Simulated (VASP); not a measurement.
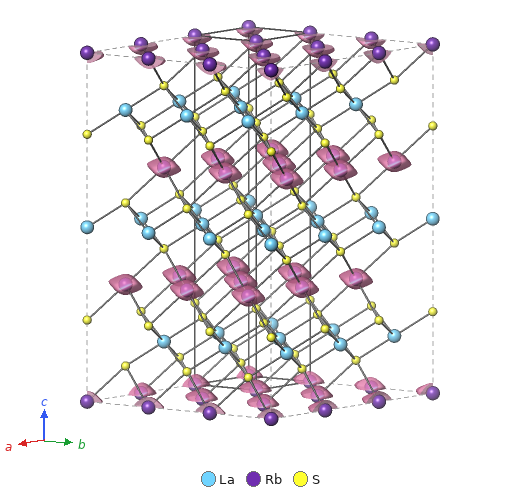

Bond-valence mismatch map for Rb+ in RbLaS$_{2}$ in space group R-3m: the pink surface encloses the points where |V − 1| < 0.6 v.u. (3×3×1 cells, view from a free direction). Pale faces close the region where the drawn box cuts it.

At each point the valence sum V of a Rb+ ion is computed from the anions within 5 Å (s = exp((R0 − d)/b), R0 fitted to published crystal structures with b = 0.37 Å; R0: Rb+–S 2.682 Å). Points too close to the other cations are excluded (3.1 Å from La). The other Rb+ ions are ignored. This is an empirical screen for pathways, not an energy calculation.

The cell is taken from an entry of the Crystallography Open Database, as set up for an electronic-structure calculation.

Space group R-3m:H (No. 166). a = 4.296 Å, b = 4.296 Å, c = 22.930 Å, α = 90.00°, β = 90.00°, γ = 120.00°
```json
{"atom": "La", "site": "3b", "symmetry": "-3m", "x": "0.3333", "y": "0.6667", "z": "0.1667"}
{"atom": "Rb", "site": "3a", "symmetry": "-3m", "x": "0.0000", "y": "0.0000", "z": "0.0000"}
{"atom": "S", "site": "6c", "symmetry": "3m", "x": "0.6667", "y": "0.3333", "z": "0.0996"}
```

### How are the low-mismatch regions connected (counting the regions that come within 0.6 Å of a Rb site)?

No path at this level: the regions are isolated pockets that do not connect across cells.

### At which mismatch do paths open?

No path opens below 0.7 v.u. These are grid estimates, good to about 0.1 v.u.

### What is the valence sum at the Rb sites themselves?

0.93 v.u., against the formal 1.

The PBE single point behind this (4 atoms in its input) took 5.5 min of wall time on one MPI rank of Intel Xeon 6975P-C (Granite Rapids). The command was `mpirun -np 1 vasp_std > vasp.out`. The host was shared with other jobs.
